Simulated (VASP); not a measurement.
# InGaP₂: molecular dynamics (part 1 of 5)

System: InGaP₂ (R3m, 16 atoms in the cell).
Method: Kohn-Sham DFT of a periodic cell, PBEsol, VASP PAW PBE potentials, recommended, no spin polarisation (VASP 6.6.1).

The structure derives from a Materials Project entry. It belongs to a series of runs on one base structure; here: dynamics (NVT, Nosé–Hoover thermostat) at 1800 K, volume × 1.06.

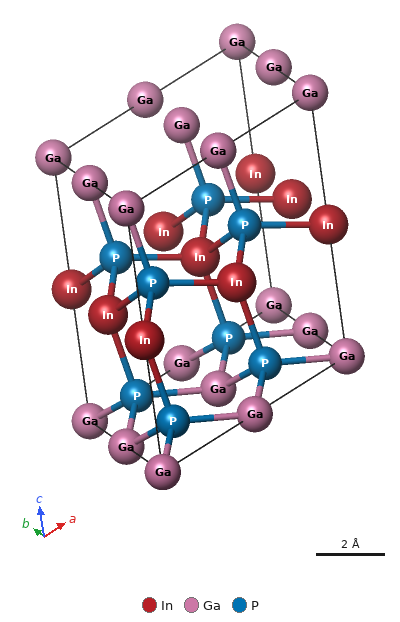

The starting structure (ball-and-stick view of the cell of the calculation, seen slightly off an axis).

**INCAR**
```
PREC = Accurate ; ENCUT = 520
EDIFF = 1E-5 ; ISMEAR = -1
SIGMA = 0.1551 ; LREAL = Auto
LASPH = True ; NELM = 100
ALGO = Fast ; ISIF = 2
LWAVE = False ; LCHARG = False
GGA = PS ; IBRION = 0
NSW = 16 ; POTIM = 3.0
TEBEG = 1800.0 ; TEEND = 1800.0
ISYM = 0 ; NELMIN = 4
RANDOM_SEED = 1067 0 0 ; MDALGO = 2
SMASS = 0
```

**KPOINTS**
```
Automatic mesh
0
Gamma
  2 2 2
  0.5 0.5 0.5
```

**POSCAR**
```
InGaP2
1.0
    4.1342684950      7.1607630855      0.0000000000
    8.2685369901      0.0000000000      0.0000000000
    4.1342684950      2.3869210285     -6.7644609593
In Ga P
4 4 8
Direct
    0.5002470000      0.5002470000      0.4992590000
    0.5002470000      0.0002470000      0.4992590000
    0.0002470000      0.5002470000      0.4992590000
    0.0002470000      0.0002470000      0.4992590000
    0.0002190000      0.0002190000      0.9993430000
    0.0002190000      0.5002190000      0.9993430000
    0.5002190000      0.0002190000      0.9993430000
    0.5002190000      0.5002190000      0.9993430000
    0.1195750000      0.1195750000      0.6412750000
    0.1195750000      0.6195750000      0.6412750000
    0.6195750000      0.1195750000      0.6412750000
    0.6195750000      0.6195750000      0.6412750000
    0.6299580000      0.6299580000      0.1101260000
    0.6299580000      0.1299580000      0.1101260000
    0.1299580000      0.6299580000      0.1101260000
    0.1299580000      0.1299580000      0.1101260000
```

Hardware: 1 thread of Intel Xeon (Granite Rapids), 64 GiB of memory available, shared host.

Command:
```bash
cat potpaw_PBE.64/In_d/POTCAR potpaw_PBE.64/Ga_d/POTCAR potpaw_PBE.64/P/POTCAR > POTCAR
mpirun -np 1 vasp_std > vasp.out
```

**OSZICAR**
```
N       E                     dE             d eps       ncg     rms          rms(c)
DAV:   1     0.156208934656E+04    0.15621E+04   -0.61752E+04  2206   0.213E+03
DAV:   2     0.254625754868E+03   -0.13075E+04   -0.12683E+04  2088   0.615E+02
DAV:   3    -0.460432716647E+02   -0.30067E+03   -0.28570E+03  2378   0.242E+02
DAV:   4    -0.759103931173E+02   -0.29867E+02   -0.29216E+02  2578   0.705E+01
DAV:   5    -0.774433874417E+02   -0.15330E+01   -0.15159E+01  2920   0.172E+01    0.137E+01
RMM:   6    -0.751872625442E+02    0.22561E+01   -0.49065E+00  2482   0.920E+00    0.730E+00
RMM:   7    -0.750558108668E+02    0.13145E+00   -0.41710E+00  2451   0.465E+00    0.247E+00
RMM:   8    -0.749990258543E+02    0.56785E-01   -0.46496E-01  2473   0.436E+00    0.796E-01
RMM:   9    -0.750089613757E+02   -0.99355E-02   -0.16039E-01  2928   0.153E+00    0.657E-01
RMM:  10    -0.750123120131E+02   -0.33506E-02   -0.38859E-02  3178   0.776E-01    0.769E-01
RMM:  11    -0.750146783398E+02   -0.23663E-02   -0.24315E-02  3148   0.419E-01    0.181E+00
RMM:  12    -0.750148419339E+02   -0.16359E-03   -0.87545E-03  2614   0.379E-01    0.116E-01
RMM:  13    -0.750152562586E+02   -0.41432E-03   -0.49917E-03  3027   0.192E-01    0.220E-01
RMM:  14    -0.750153800913E+02   -0.12383E-03   -0.14910E-03  3007   0.124E-01    0.315E-01
RMM:  15    -0.750154768869E+02   -0.96796E-04   -0.10814E-03  2246   0.776E-02    0.299E-01
RMM:  16    -0.750155004638E+02   -0.23577E-04   -0.41734E-04  2106   0.625E-02    0.220E-01
RMM:  17    -0.750155239846E+02   -0.23521E-04   -0.31382E-04  1959   0.450E-02    0.198E-01
RMM:  18    -0.750155284715E+02   -0.44869E-05   -0.13124E-04  1822   0.326E-02    0.169E-01
RMM:  19    -0.750155325339E+02   -0.40624E-05   -0.86281E-05  1649   0.267E-02
      1 T=  1800. E= -.71526261E+02 F= -.75015533E+02 E0= -.75004338E+02  EK= 0.34893E+01 SP= 0.00E+00 SK= 0.00E+00
       N       E                     dE             d eps       ncg     rms          rms(c)
DAV:   1    -0.748343637560E+02    0.18116E+00   -0.20924E+01  2376   0.153E+01    0.161E+00
RMM:   2    -0.749143079524E+02   -0.79944E-01   -0.88852E-01  2632   0.522E+00    0.582E-01
RMM:   3    -0.749470059788E+02   -0.32698E-01   -0.37553E-01  3206   0.283E+00    0.357E-01
RMM:   4    -0.749517271607E+02   -0.47212E-02   -0.62887E-02  3198   0.118E+00    0.413E-01
RMM:   5    -0.749528346858E+02   -0.11075E-02   -0.19822E-02  3199   0.607E-01    0.381E-01
RMM:   6    -0.749523997453E+02    0.43494E-03   -0.78346E-03  2515   0.378E-01    0.211E-01
RMM:   7    -0.749527731155E+02   -0.37337E-03   -0.32371E-03  2749   0.245E-01    0.271E-01
RMM:   8    -0.749522549649E+02    0.51815E-03   -0.24320E-03  2541   0.173E-01    0.395E-02
RMM:   9    -0.749523191196E+02   -0.64155E-04   -0.55429E-04  2637   0.110E-01    0.478E-02
RMM:  10    -0.749523508514E+02   -0.31732E-04   -0.28867E-04  2068   0.512E-02    0.541E-02
RMM:  11    -0.749523585204E+02   -0.76690E-05   -0.10187E-04  1752   0.372E-02    0.527E-02
RMM:  12    -0.749523488559E+02    0.96645E-05   -0.17449E-04  2062   0.409E-02    0.480E-03
RMM:  13    -0.749523517616E+02   -0.29057E-05   -0.41712E-05  1643   0.255E-02
      2 T=  1767. E= -.71525410E+02 F= -.74952352E+02 E0= -.74940603E+02  EK= 0.34270E+01 SP= -.19E-04 SK= 0.83E-08
       N       E                     dE             d eps       ncg     rms          rms(c)
DAV:   1    -0.747687881493E+02    0.18356E+00   -0.24737E-01  2800   0.447E+00    0.619E-01
RMM:   2    -0.747766610398E+02   -0.78729E-02   -0.81909E-02  2194   0.112E+00    0.160E-01
RMM:   3    -0.747782795194E+02   -0.16185E-02   -0.17423E-02  2968   0.570E-01    0.132E-01
RMM:   4    -0.747785865256E+02   -0.30701E-03   -0.37406E-03  3142   0.277E-01    0.132E-01
RMM:   5    -0.747786665203E+02   -0.79995E-04   -0.11563E-03  2971   0.126E-01    0.108E-01
RMM:   6    -0.747786975680E+02   -0.31048E-04   -0.41795E-04  2366   0.705E-02    0.750E-02
RMM:   7    -0.747787137281E+02   -0.16160E-04   -0.23178E-04  2010   0.471E-02    0.451E-02
RMM:   8    -0.747787207528E+02   -0.70246E-05   -0.10230E-04  1810   0.336E-02    0.259E-02
RMM:   9    -0.747787354305E+02   -0.14678E-04   -0.78052E-05  1715   0.247E-02    0.709E-02
RMM:  10    -0.747787247564E+02    0.10674E-04   -0.49763E-05  1661   0.231E-02    0.189E-02
RMM:  11    -0.747787261825E+02   -0.14261E-05   -0.22841E-05  1390   0.154E-02
      3 T=  1679. E= -.71525188E+02 F= -.74778726E+02 E0= -.74765740E+02  EK= 0.32551E+01 SP= -.16E-02 SK= 0.56E-04
       N       E                     dE             d eps       ncg     rms          rms(c)
DAV:   1    -0.745023284948E+02    0.27640E+00   -0.31442E-01  2784   0.399E+00    0.658E-01
RMM:   2    -0.745115894133E+02   -0.92609E-02   -0.93894E-02  2401   0.116E+00    0.180E-01
RMM:   3    -0.745135574519E+02   -0.19680E-02   -0.20989E-02  3097   0.612E-01    0.187E-01
RMM:   4    -0.745139663024E+02   -0.40885E-03   -0.46323E-03  3118   0.278E-01    0.156E-01
RMM:   5    -0.745140737412E+02   -0.10744E-03   -0.14477E-03  2933   0.143E-01    0.282E-02
RMM:   6    -0.745141259994E+02   -0.52258E-04   -0.63675E-04  2351   0.791E-02    0.201E-02
RMM:   7    -0.745141466758E+02   -0.20676E-04   -0.27425E-04  2023   0.537E-02    0.175E-02
RMM:   8    -0.745141579932E+02   -0.11317E-04   -0.14240E-04  1856   0.355E-02    0.181E-02
RMM:   9    -0.745141648990E+02   -0.69058E-05   -0.81637E-05  1691   0.263E-02
      4 T=  1547. E= -.71523320E+02 F= -.74514165E+02 E0= -.74499248E+02  EK= 0.29990E+01 SP= -.89E-02 SK= 0.78E-03
       N       E                     dE             d eps       ncg     rms          rms(c)
DAV:   1    -0.741794210716E+02    0.33474E+00   -0.11303E-01  2960   0.326E+00    0.521E-01
RMM:   2    -0.741847612378E+02   -0.53402E-02   -0.53942E-02  2285   0.870E-01    0.677E-02
RMM:   3    -0.741859226686E+02   -0.11614E-02   -0.12443E-02  3094   0.470E-01    0.109E-01
RMM:   4    -0.741861833205E+02   -0.26065E-03   -0.30568E-03  3162   0.213E-01    0.126E-01
RMM:   5    -0.741862546062E+02   -0.71286E-04   -0.95559E-04  2677   0.106E-01    0.114E-01
RMM:   6    -0.741862855204E+02   -0.30914E-04   -0.45838E-04  2162   0.664E-02    0.518E-02
RMM:   7    -0.741863037432E+02   -0.18223E-04   -0.22713E-04  2003   0.474E-02    0.501E-02
RMM:   8    -0.741863093050E+02   -0.55618E-05   -0.11384E-04  1783   0.338E-02    0.151E-02
RMM:   9    -0.741863144774E+02   -0.51724E-05   -0.76468E-05  1668   0.239E-02
      5 T=  1387. E= -.71520982E+02 F= -.74186314E+02 E0= -.74168803E+02  EK= 0.26893E+01 SP= -.28E-01 SK= 0.43E-02
       N       E                     dE             d eps       ncg     rms          rms(c)
DAV:   1    -0.738237980798E+02    0.36251E+00   -0.87560E-02  2824   0.282E+00    0.400E-01
RMM:   2    -0.738273194377E+02   -0.35214E-02   -0.35744E-02  2294   0.724E-01    0.673E-02
RMM:   3    -0.738280972255E+02   -0.77779E-03   -0.83589E-03  3134   0.391E-01    0.800E-02
RMM:   4    -0.738282551870E+02   -0.15796E-03   -0.18315E-03  3112   0.174E-01    0.863E-02
RMM:   5    -0.738282965421E+02   -0.41355E-04   -0.56139E-04  2526   0.873E-02    0.635E-02
RMM:   6    -0.738283159979E+02   -0.19456E-04   -0.25394E-04  2095   0.536E-02    0.374E-02
RMM:   7    -0.738283243424E+02   -0.83445E-05   -0.11475E-04  1852   0.365E-02    0.978E-03
RMM:   8    -0.738283287522E+02   -0.44098E-05   -0.63860E-05  1679   0.263E-02
      6 T=  1218. E= -.71518783E+02 F= -.73828329E+02 E0= -.73807631E+02  EK= 0.23618E+01 SP= -.67E-01 SK= 0.15E-01
       N       E                     dE             d eps       ncg     rms          rms(c)
DAV:   1    -0.734723416980E+02    0.35598E+00   -0.41901E-02  2888   0.249E+00    0.235E-01
RMM:   2    -0.734747482059E+02   -0.24065E-02   -0.24059E-02  2255   0.595E-01    0.545E-02
RMM:   3    -0.734752785788E+02   -0.53037E-03   -0.56774E-03  3166   0.317E-01    0.900E-02
RMM:   4    -0.734753782997E+02   -0.99721E-04   -0.11678E-03  3006   0.137E-01    0.964E-02
RMM:   5    -0.734754051998E+02   -0.26900E-04   -0.37965E-04  2384   0.692E-02    0.858E-02
RMM:   6    -0.734754148487E+02   -0.96489E-05   -0.17928E-04  1988   0.446E-02    0.311E-02
RMM:   7    -0.734754229349E+02   -0.80862E-05   -0.10811E-04  1810   0.332E-02    0.289E-02
RMM:   8    -0.734754239691E+02   -0.10342E-05   -0.46805E-05  1608   0.245E-02
      7 T=  1059. E= -.71516643E+02 F= -.73475424E+02 E0= -.73451120E+02  EK= 0.20532E+01 SP= -.13E+00 SK= 0.40E-01
       N       E                     dE             d eps       ncg     rms          rms(c)
DAV:   1    -0.731579567892E+02    0.31747E+00   -0.32351E-02  2952   0.226E+00    0.176E-01
RMM:   2    -0.731596212376E+02   -0.16644E-02   -0.16653E-02  2258   0.501E-01    0.417E-02
RMM:   3    -0.731600143410E+02   -0.39310E-03   -0.41756E-03  3170   0.275E-01    0.626E-02
RMM:   4    -0.731600913329E+02   -0.76992E-04   -0.89002E-04  2953   0.118E-01    0.680E-02
RMM:   5    -0.731601106506E+02   -0.19318E-04   -0.26827E-04  2277   0.599E-02    0.641E-02
RMM:   6    -0.731601222537E+02   -0.11603E-04   -0.14417E-04  1882   0.390E-02    0.647E-02
RMM:   7    -0.731601266948E+02   -0.44411E-05   -0.62478E-05  1647   0.264E-02
      8 T=   926. E= -.71514690E+02 F= -.73160127E+02 E0= -.73132004E+02  EK= 0.17959E+01 SP= -.24E+00 SK= 0.85E-01
       N       E                     dE             d eps       ncg     rms          rms(c)
DAV:   1    -0.729064648726E+02    0.25366E+00   -0.22985E-02  2936   0.202E+00    0.197E-01
RMM:   2    -0.729075492249E+02   -0.10844E-02   -0.10844E-02  2342   0.408E-01    0.520E-02
RMM:   3    -0.729078087619E+02   -0.25954E-03   -0.28206E-03  3146   0.227E-01    0.239E-02
RMM:   4    -0.729078611757E+02   -0.52414E-04   -0.60608E-04  2866   0.986E-02    0.289E-02
RMM:   5    -0.729078739439E+02   -0.12768E-04   -0.17753E-04  2150   0.514E-02    0.172E-02
RMM:   6    -0.729078817054E+02   -0.77614E-05   -0.98235E-05  1793   0.342E-02
      9 T=   833. E= -.71513077E+02 F= -.72907882E+02 E0= -.72875872E+02  EK= 0.16149E+01 SP= -.38E+00 SK= 0.16E+00
       N       E                     dE             d eps       ncg     rms          rms(c)
DAV:   1    -0.727323344802E+02    0.17554E+00   -0.14945E-02  2976   0.195E+00    0.901E-02
RMM:   2    -0.727331894094E+02   -0.85493E-03   -0.86399E-03  2366   0.363E-01    0.182E-02
RMM:   3    -0.727334052461E+02   -0.21584E-03   -0.22355E-03  3153   0.197E-01    0.317E-02
RMM:   4    -0.727334449235E+02   -0.39677E-04   -0.46044E-04  2758   0.823E-02    0.385E-02
RMM:   5    -0.727334536911E+02   -0.87676E-05   -0.12680E-04  1952   0.430E-02    0.419E-02
RMM:   6    -0.727334595804E+02   -0.58893E-05   -0.75162E-05  1696   0.296E-02
     10 T=   787. E= -.71511976E+02 F= -.72733460E+02 E0= -.72697757E+02  EK= 0.15261E+01 SP= -.57E+00 SK= 0.26E+00
       N       E                     dE             d eps       ncg     rms          rms(c)
DAV:   1    -0.726386026731E+02    0.94851E-01   -0.12457E-02  2986   0.190E+00    0.136E-01
RMM:   2    -0.726392456486E+02   -0.64298E-03   -0.67301E-03  2428   0.320E-01    0.110E-01
RMM:   3    -0.726394110583E+02   -0.16541E-03   -0.18291E-03  3154   0.177E-01    0.592E-02
RMM:   4    -0.726394457875E+02   -0.34729E-04   -0.40119E-04  2674   0.769E-02    0.153E-02
RMM:   5    -0.726394520824E+02   -0.62950E-05   -0.11489E-04  1961   0.431E-02    0.121E-02
RMM:   6    -0.726394570652E+02   -0.49828E-05   -0.68619E-05  1663   0.288E-02
     11 T=   792. E= -.71511321E+02 F= -.72639457E+02 E0= -.72600356E+02  EK= 0.15361E+01 SP= -.81E+00 SK= 0.40E+00
       N       E                     dE             d eps       ncg     rms          rms(c)
DAV:   1    -0.726155360153E+02    0.23916E-01   -0.10354E-02  3022   0.197E+00    0.249E-01
RMM:   2    -0.726161422627E+02   -0.60625E-03   -0.67770E-03  2437   0.320E-01    0.122E-01
RMM:   3    -0.726162954445E+02   -0.15318E-03   -0.17855E-03  3113   0.178E-01    0.369E-02
RMM:   4    -0.726163297260E+02   -0.34281E-04   -0.40789E-04  2714   0.786E-02    0.200E-02
RMM:   5    -0.726163365525E+02   -0.68266E-05   -0.11521E-04  1944   0.426E-02    0.771E-03
RMM:   6    -0.726163416585E+02   -0.51059E-05   -0.69277E-05  1671   0.296E-02
     12 T=   847. E= -.71510626E+02 F= -.72616342E+02 E0= -.72574298E+02  EK= 0.16428E+01 SP= -.11E+01 SK= 0.56E+00
       N       E                     dE             d eps       ncg     rms          rms(c)
DAV:   1    -0.726449257459E+02   -0.28589E-01   -0.12507E-02  2996   0.207E+00    0.121E-01
RMM:   2    -0.726457989015E+02   -0.87316E-03   -0.88315E-03  2354   0.346E-01    0.452E-02
RMM:   3    -0.726459823647E+02   -0.18346E-03   -0.19954E-03  3148   0.187E-01    0.410E-02
RMM:   4    -0.726460216425E+02   -0.39278E-04   -0.46295E-04  2676   0.804E-02    0.353E-02
RMM:   5    -0.726460299302E+02   -0.82877E-05   -0.13614E-04  1985   0.447E-02    0.791E-03
RMM:   6    -0.726460352979E+02   -0.53677E-05   -0.79784E-05  1753   0.306E-02
     13 T=   947. E= -.71510447E+02 F= -.72646035E+02 E0= -.72601579E+02  EK= 0.18367E+01 SP= -.14E+01 SK= 0.72E+00
       N       E                     dE             d eps       ncg     rms          rms(c)
DAV:   1    -0.727040603626E+02   -0.58030E-01   -0.17193E-02  3000   0.219E+00    0.150E-01
RMM:   2    -0.727052401561E+02   -0.11798E-02   -0.11974E-02  2310   0.392E-01    0.308E-02
RMM:   3    -0.727054724327E+02   -0.23228E-03   -0.25972E-03  3120   0.212E-01    0.378E-02
RMM:   4    -0.727055277371E+02   -0.55304E-04   -0.67569E-04  2722   0.948E-02    0.424E-02
RMM:   5    -0.727055376752E+02   -0.99381E-05   -0.17913E-04  2017   0.497E-02    0.350E-02
RMM:   6    -0.727055444949E+02   -0.68197E-05   -0.10654E-04  1804   0.330E-02    0.238E-02
RMM:   7    -0.727055466716E+02   -0.21767E-05   -0.43970E-05  1563   0.228E-02
     14 T=  1086. E= -.71510375E+02 F= -.72705547E+02 E0= -.72659216E+02  EK= 0.21053E+01 SP= -.18E+01 SK= 0.88E+00
       N       E                     dE             d eps       ncg     rms          rms(c)
DAV:   1    -0.727695596319E+02   -0.64015E-01   -0.20915E-02  2940   0.232E+00    0.177E-01
RMM:   2    -0.727710017335E+02   -0.14421E-02   -0.14597E-02  2242   0.426E-01    0.335E-02
RMM:   3    -0.727712680475E+02   -0.26631E-03   -0.30075E-03  3117   0.228E-01    0.459E-02
RMM:   4    -0.727713334929E+02   -0.65445E-04   -0.77993E-04  2755   0.105E-01    0.506E-02
RMM:   5    -0.727713464063E+02   -0.12913E-04   -0.21720E-04  2098   0.541E-02    0.385E-02
RMM:   6    -0.727713535552E+02   -0.71489E-05   -0.11502E-04  1864   0.355E-02    0.124E-02
RMM:   7    -0.727713566448E+02   -0.30895E-05   -0.50018E-05  1614   0.243E-02
     15 T=  1256. E= -.71510208E+02 F= -.72771357E+02 E0= -.72723719E+02  EK= 0.24344E+01 SP= -.22E+01 SK= 0.10E+01
       N       E                     dE             d eps       ncg     rms          rms(c)
DAV:   1    -0.728197117605E+02   -0.48358E-01   -0.21612E-02  2968   0.245E+00    0.198E-01
RMM:   2    -0.728216329819E+02   -0.19212E-02   -0.19562E-02  2225   0.469E-01    0.404E-02
RMM:   3    -0.728219704167E+02   -0.33743E-03   -0.38500E-03  3113   0.250E-01    0.570E-02
RMM:   4    -0.728220548424E+02   -0.84426E-04   -0.10478E-03  2796   0.117E-01    0.613E-02
RMM:   5    -0.728220726313E+02   -0.17789E-04   -0.30262E-04  2144   0.604E-02    0.543E-02
RMM:   6    -0.728220829046E+02   -0.10273E-04   -0.15987E-04  1896   0.393E-02    0.414E-02
RMM:   7    -0.728220855088E+02   -0.26042E-05   -0.70910E-05  1702   0.271E-02
     16 T=  1449. E= -.71510314E+02 F= -.72822086E+02 E0= -.72773567E+02  EK= 0.28088E+01 SP= -.26E+01 SK= 0.11E+01
```

**Parts of OUTCAR**
```
PREC = Accurate
   ENCUT = 520
   EDIFF = 1E-5
   ISMEAR = -1
   LREAL = Auto
   LASPH = True
   NELM = 100
   ISIF = 2
   GGA = PS
   IBRION = 0
   NSW = 16
   POTIM = 3.0
   TEBEG = 1800.0
   ISYM = 0
   NELMIN = 4

 ion  position               nearest neighbor table
   1  0.500  0.500  0.499-  10 2.57  12 2.57  11 2.57  13 2.63
   2  0.500  0.000  0.499-   9 2.57  11 2.57  12 2.57  14 2.63
   3  0.000  0.500  0.499-  12 2.57  10 2.57   9 2.57  15 2.63
   4  0.000  0.000  0.499-  11 2.57   9 2.57  10 2.57  16 2.63
   5  0.000  0.000  0.999-   9 2.42  14 2.50  16 2.50  15 2.50
   6  0.000  0.500  0.999-  10 2.42  13 2.50  15 2.50  16 2.50
   7  0.500  0.000  0.999-  11 2.42  16 2.50  14 2.50  13 2.50
   8  0.500  0.500  0.999-  12 2.42  15 2.50  13 2.50  14 2.50
   9  0.120  0.120  0.641-   5 2.42   2 2.57   4 2.57   3 2.57
  10  0.120  0.620  0.641-   6 2.42   1 2.57   3 2.57   4 2.57
  11  0.620  0.120  0.641-   7 2.42   4 2.57   2 2.57   1 2.57
  12  0.620  0.620  0.641-   8 2.42   3 2.57   1 2.57   2 2.57
  13  0.630  0.630  0.110-   6 2.50   8 2.50   7 2.50   1 2.63
  14  0.630  0.130  0.110-   5 2.50   7 2.50   8 2.50   2 2.63
  15  0.130  0.630  0.110-   8 2.50   6 2.50   5 2.50   3 2.63
  16  0.130  0.130  0.110-   7 2.50   5 2.50   6 2.50   4 2.63

IMPORTANT INFORMATION: All symmetrisations will be switched off!
NOSYMM: (Re-)initialisation of all symmetry stuff for point group C_1.

----------------------------------------------------------------------------------------

                                     Primitive cell

  volume of cell :     400.5172
```

The PBEsol dynamics run behind this (16 atoms in its input) took 52 min of wall time on one MPI rank of Intel Xeon 6975P-C (Granite Rapids). The machine was shared, so the time is rough.
